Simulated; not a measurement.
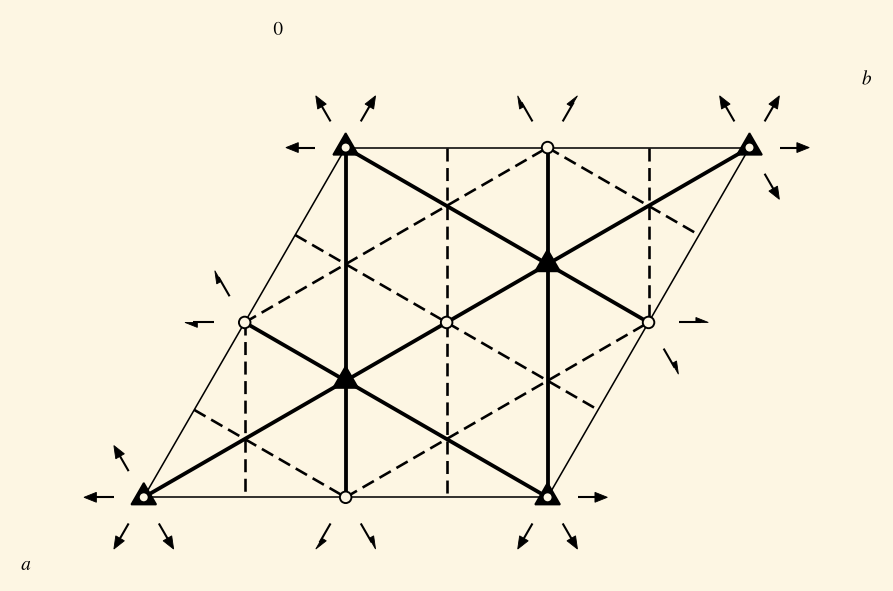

Symmetry elements of a space group, projected down c, computed from the operations of a computed or model structure of composition ThCu2P2.

Graphical symbols as in the International Tables (origin upper left, heights as fractions; handed screw axes are marked by their printed symbols).

> Which space group is it?

P-3m1, No. 164; primitive trigonal (hexagonal lattice), point group -3m, 12 general positions a cell.

> List the elements shown.

−3 axes along c at (0, 0); 3 axes along c at (1/3, 2/3), (2/3, 1/3); inversion centres at (0, 0), (0, 1/2), (1/2, 0), (1/2, 1/2); mirror planes holding c and [1 2 0] or [2 1 0] or [−1 1 0]; in-plane glide planes holding c and [1 2 0] or [2 1 0] or [−1 1 0]; 2 axes along [1 1 0] at height 0; 2 axes along a at height 0; 2 axes along b at height 0; 2₁ axes along [1 1 0] at height 0; 2₁ axes along a at height 0; 2₁ axes along b at height 0. Heights repeat every half period; positions are (a, b) fractions, modulo 1.

> Write the general positions (in any order).

x, y, z
−x, −y, −z
−y, x−y, z
y, −x+y, −z
−x+y, −x, z
x−y, x, −z
y, x, −z
−y, −x, z
x−y, −y, −z
−x+y, y, z
−x, −x+y, −z
x, x−y, z

A run of the PBE fixed-volume relaxation behind this (5 atoms in its input) took 7.4 s on 4 threads of Arm Neoverse V2. Launch command: `dft run input.yaml --threads 4 --pin off --max-ram 6144MiB --backend cpu --events-out ev --progress --plain --runs-dir out`. The host was shared, so the time is rough. The program was a development build.
